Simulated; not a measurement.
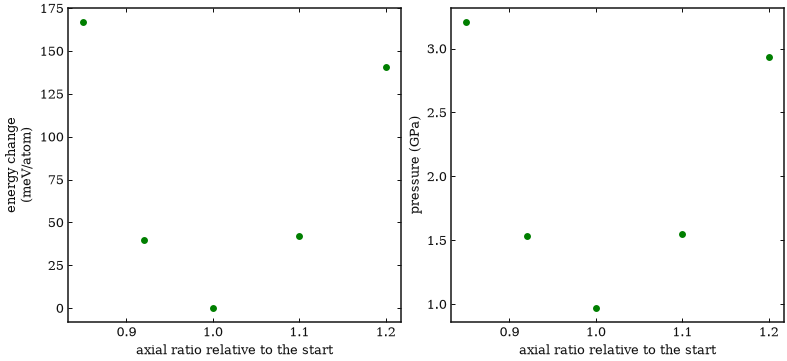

Plotted: energy change and pressure against relative axial ratio for CdTe, space group P6_3mc (No. 186).

The given structure:
```xyz
4
Lattice="4.6333 0.0000 0.0000 -2.3166 4.0125 0.0000 0.0000 0.0000 7.6024" Properties=species:S:1:pos:R:3 pbc="T T T"
Cd    0.0000    2.6750    0.0028
Cd    2.3166    1.3375    3.8040
Te    0.0000    2.6750    2.8481
Te    2.3166    1.3375    6.6494
```

Computed with an electronic-structure code: deformation of a crystal at fixed volume, lengths along the axis scaled against those across it, fractional coordinates fixed, by plane-wave density functional theory with PAW datasets, free energies less that of the undisturbed cell, pressure positive in compression; scalar-relativistic. Level: PBE, no spin polarisation.

| setting | value |
| --- | --- |
| wave cutoff | 420 eV |
| k mesh | 9×9×4 |
| occupations | Gaussian |
| smearing width | 0.05 eV |
| k shift | (0, 0, 0) (mesh steps) |
| start | as given |
| path | axial |
| axis direction | (0, 0, 1) (Cartesian unit vector) |

Question: Where does the curve of the energy change have its lowest point?

Answer: The lowest computed point is at relative axial ratio 1.00 (0 meV/atom).

Question: How does the pressure vary with relative axial ratio?

Answer: It goes from 3.209 GPa at relative axial ratio 0.85 to 2.933 GPa at 1.20, not monotonically, with a low of 0.969 GPa at 1.00.

Note: odd k mesh can miss points on the zone edge; reference crystal is not relaxed; the atomic fractions, and in a volume scan the shape, are frozen while scaling, which makes layered, chain and framework solids too stiff.

The computed values:

```json
{"axial ratio relative to the start": "0.85", "energy change (meV/atom)": "167", "pressure (GPa)": "3.209"}
{"axial ratio relative to the start": "0.92", "energy change (meV/atom)": "40", "pressure (GPa)": "1.534"}
{"axial ratio relative to the start": "1.00", "energy change (meV/atom)": "0", "pressure (GPa)": "0.969"}
{"axial ratio relative to the start": "1.10", "energy change (meV/atom)": "42", "pressure (GPa)": "1.545"}
{"axial ratio relative to the start": "1.20", "energy change (meV/atom)": "141", "pressure (GPa)": "2.933"}
```

Timing: 5 of the runs behind this (PBE single point; inputs of 4 atoms) took 35 to 38 s of wall time each (median 36 s), on one thread (processor not recorded). The program was a development build.
